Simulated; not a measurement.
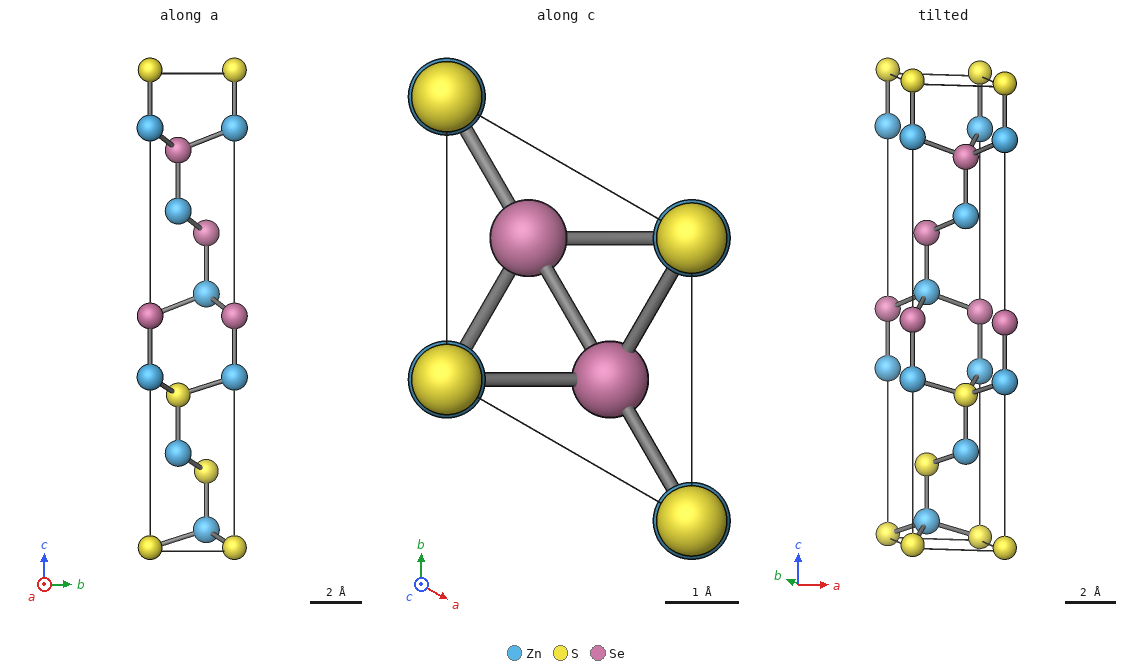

An orthographic ball-and-stick view of the structure, along the a axis, along the c axis and slightly off an axis. The box is the conventional unit cell; atoms on or close to its faces, edges and corners are drawn wherever they repeat.

Edges and angles: a = 3.88 Å, b = 3.88 Å, c = 19.05 Å, α = 90.00°, β = 90.00°, γ = 120.00°.

The bonds drawn are S–Zn up to 2.93 Å, Se–Zn up to 3.04 Å (cut-off distances).

Q: Which compound is drawn?

A: Zn2SeS. The cell holds 6 Zn, 3 Se, 3 S, counting shared atoms by their share.

Q: Space group?

A: P3m1 (No. 156).

Q: What is Se bonded to?

A: Each Se has four Zn in a tetrahedral arrangement at about 2.4 Å.

Q: What kind of network do the bonds form?

A: The bonds build a three-dimensional framework.

Its origin is a structure based on an entry of the Crystallography Open Database. The geometry was optimised with the program, DFT PBEsol, scalar-relativistic, plane waves, PAW.

The PBEsol cell relaxation behind this (12 atoms in its input) took 3.8 min of wall time on 2 threads of Arm Neoverse V2, with a peak memory of 0.93 GiB. The host was shared with other jobs. The program was a development build.
